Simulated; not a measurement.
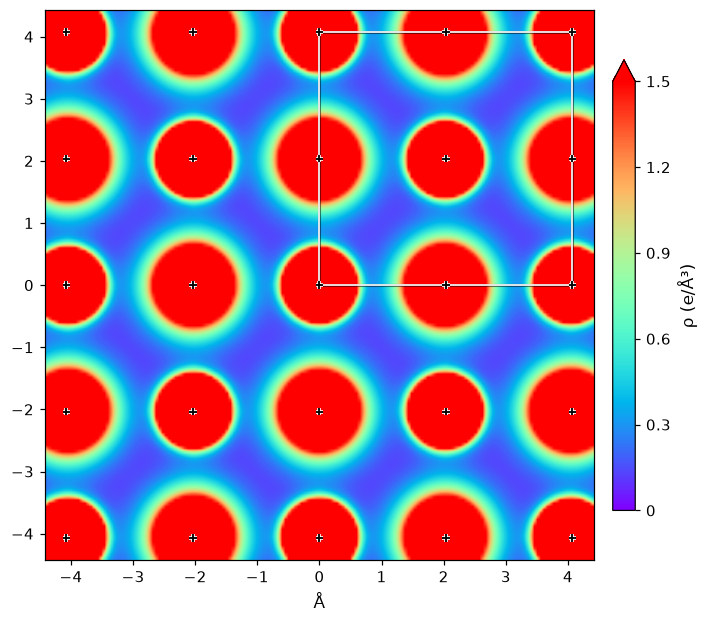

The valence electron density on a plane through atoms (crosses mark nuclei in the plane).

All numbers below come from DFT PBEsol, scalar-relativistic, plane waves, PAW.

Candidates:
A. Si, a = 5.43 Å, b = 5.43 Å, c = 5.43 Å, α = 90.00°, β = 90.00°, γ = 90.00°. Space group Fd-3m; a cell that goes back to a database of computed crystals (as listed there, or changed since), not necessarily the ambient phase.
B. MgO, a = 4.07 Å, b = 4.07 Å, c = 4.07 Å, α = 90.00°, β = 90.00°, γ = 90.00°. Space group Fm-3m; computed pressure about 20 GPa in this cell.

Q: Which candidate gave the map?

A: Candidate B: MgO on the (010) plane of the conventional cell, which holds Mg and O. Mg–O (2.04 Å): ρ at the midpoint is about 0.39 e/Å³.

Timing: of two timed runs behind this (PBEsol cell relaxation; inputs of 2 atoms), the shorter needed 0.94 s of wall time and the longer 5.3 s, on 1 to 4 threads of Arm Neoverse V2. The hosts were shared with other jobs. The program was a development build.
